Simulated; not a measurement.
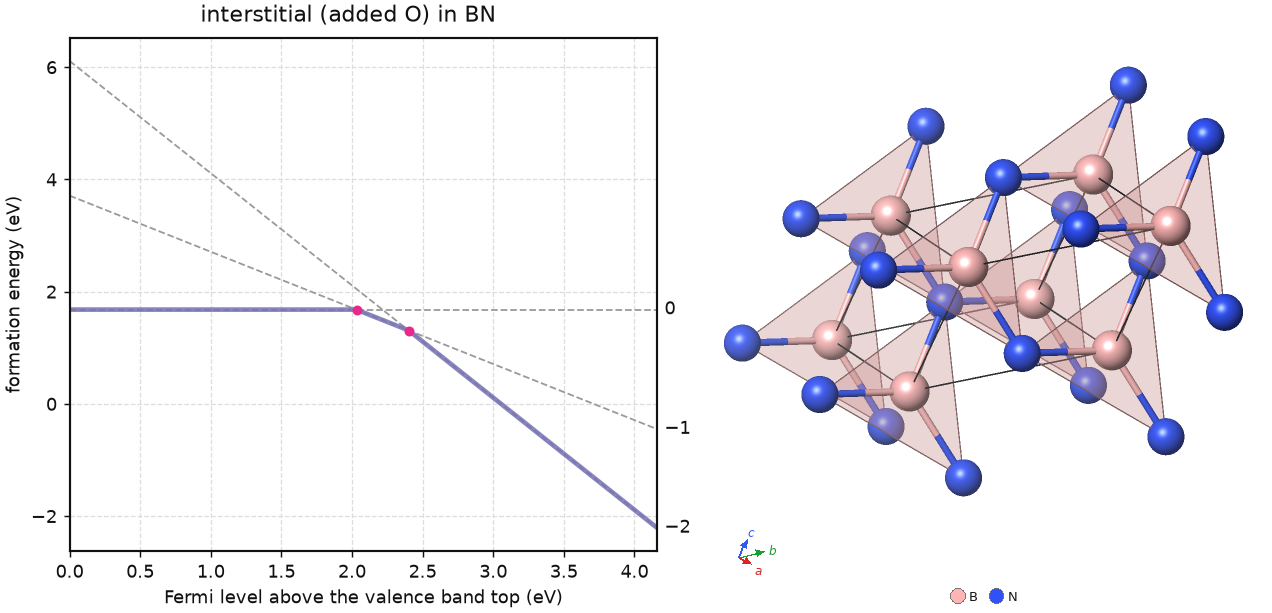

Plotted: formation energy of each charge state against the Fermi level for interstitial (added O) in BN. The thick line follows the lowest charge state; the axis spans the host's computed gap. The cell is drawn beside the plot.

Starting cell:
```
CELL_PARAMETERS angstrom
1.25310 0.72350 3.29490
-1.25310 0.72350 3.29490
0.00000 -1.44690 3.29490
ATOMIC_POSITIONS crystal
B 0.99970 0.99970 0.99970
N 0.33270 0.33270 0.33270
```

Computed with an electronic-structure code: charge states of a point defect in a periodic supercell, each relaxed, energies over the elements' standard states with the Fermi level at the host's valence band top, point-charge and potential alignment terms added, no band filling term, levels over that top; plane waves with PAW datasets; energies extrapolated to zero smearing. Level: PBE with D3(BJ), allowed.

host atoms in supercell 32; wave cutoff 420 eV; k mesh 2×2×2; occupations Gaussian; smearing width 0.01 eV; k shift (0.5, 0.5, 0.5) (mesh steps); start displacement 0.06 Å; defect kind interstitial; removed element none; added element O; defect place (0.4375, 0.5, 0.625) (fraction of the host cell vector); host gap 4.161 eV; static dielectric xx yy zz (6.6, 6.6, 3.09).

**Where do the charge transition levels lie?**

The stable charge changes at 2.03 eV (0/−1) and 2.40 eV (−1/−2) above the valence band top.

**Which charge is stable in p-type, intrinsic and n-type conditions?**

Of the charges run, the lowest is 0 at the valence band top, −1 at mid-gap and −2 at the conduction band bottom, 4.16 eV higher.

Keep in mind: charged cell in a neutralising background; coarse k mesh; potential alignment in doubt; random start near the defect, other minima possible; small supercell.

The computed values:

| charge | formation energy with the Fermi level at the valence band top (eV) |
| --- | --- |
| 0 | 1.68 |
| −1 | 3.71 |
| −2 | 6.11 |

Wall-clock times: PBE+D3(BJ) single point (32 atoms), 1.3 s on 4 threads of Intel Xeon Platinum 8259CL (Skylake/Cascade Lake); PBE+D3(BJ) relaxation (3 runs, 33 atoms), 57 to 82 s each on 4 threads of Intel Xeon Platinum 8488C (Sapphire Rapids). Launch command: `dft run input.yaml --threads 4 --pin off --max-ram 10240MiB --backend cpu --events-out ev --progress --plain --runs-dir out`. The times give a sense of scale, and aren't a controlled comparison. The machines were shared with other jobs. The program was a development build.
